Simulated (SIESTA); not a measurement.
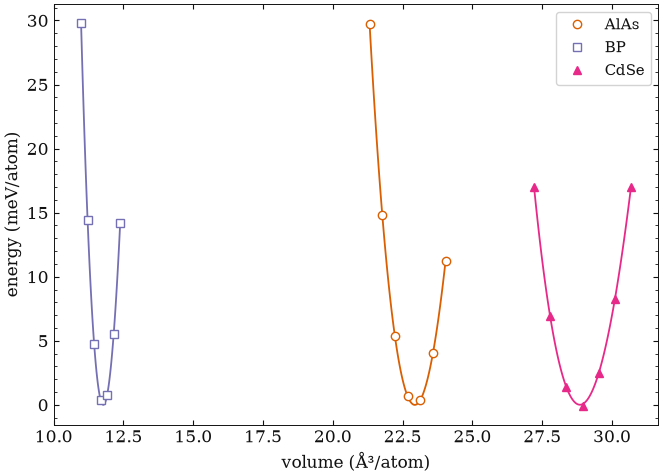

The picture above shows the energy against volume, with one curve for each compound, for AlAs, BP and CdSe (all in space group F-43m (No. 216)).

Method: DFT in numerical atomic orbitals with pseudopotentials, no spin polarisation; energies at scaled volumes of the given cell, shape and fractions fixed, counted from the fit's minimum, third-order Birch-Murnaghan fit (SIESTA 5.4.2). Level: BLYP with D3(BJ).

occupations Fermi–Dirac; smearing width 0.05 eV; potentials PseudoDojo 0.4 standard NC.

Settings that differ: AlAs: k mesh 8×8×8; BP: k mesh 10×10×10; CdSe: k mesh 8×8×8.

### Order the curves by fitted equilibrium volume, smallest first.

BP 11.777, AlAs 22.934, CdSe 28.849 Å³/atom.

### Order the curves by fitted bulk modulus, smallest first.

CdSe 52.4, AlAs 73.6, BP 158.7 GPa.

Time and hardware: 3 timed runs behind this (BLYP+D3(BJ) equation of state; inputs of 2 atoms) needed 2.3 to 5 min of wall time each, on one thread of Arm Neoverse V1 or Arm Neoverse V2. The hosts were shared with other jobs.
